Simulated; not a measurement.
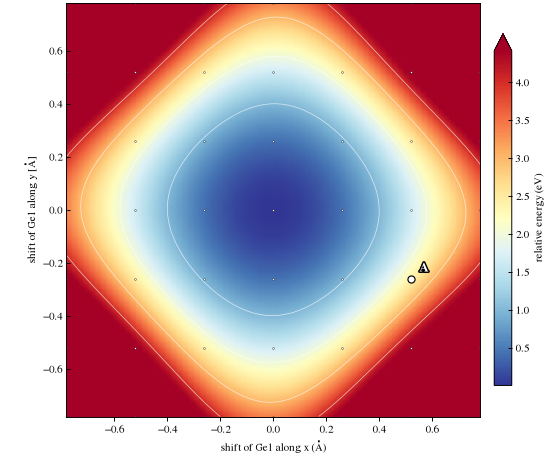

GeSe₂ (I-42d, No. 122; 6 atoms in the cell). One atom moved over a plane, all else fixed (x along [1 0 0], y along [0 1 0], z along [0 0 1] of the conventional cell). The first coordinate is: shift of Ge1 along x; the second: shift of Ge1 along y. Nothing is relaxed (all other atoms fixed). The scan uses a 7 × 7 grid; 13 points were computed and 36 follow by symmetry. Points are written as (first, second). Energies: eV per cell, counted from the lowest grid point. The band gap closes in part of the range. These are results of an electronic-structure code, DFT LDA, scalar-relativistic, plane waves, PAW, not measurements. Settings: cutoff 420 eV, k-mesh 8×8×8, gaussian smearing 0.05 eV, no spin polarisation.

Drawn: a smooth colour map with a few white contour lines, dots at the grid points, one colour for all values above the top of the scale, the point A. Between grid points the surface is interpolated.

Question: Which way does the force act at A, and how strong is it?

Answer: A, at (0.52 Å, −0.26 Å), is not a stationary point. The computed force is 9.2 eV/Å in the plane, pointing up and left in the picture (components −7.0 and 5.9 eV/Å).

PAW datasets: the set soft_1.

Run time: the run behind this (6 atoms in its input) needed 47 min on 2 threads of Arm Neoverse N1. Launch command: `dft run input.yaml --threads 2 --pin off --max-ram 4096MiB --backend cpu --events-out ev --progress --plain --runs-dir out`. The host was shared with other jobs. The program was a development build.
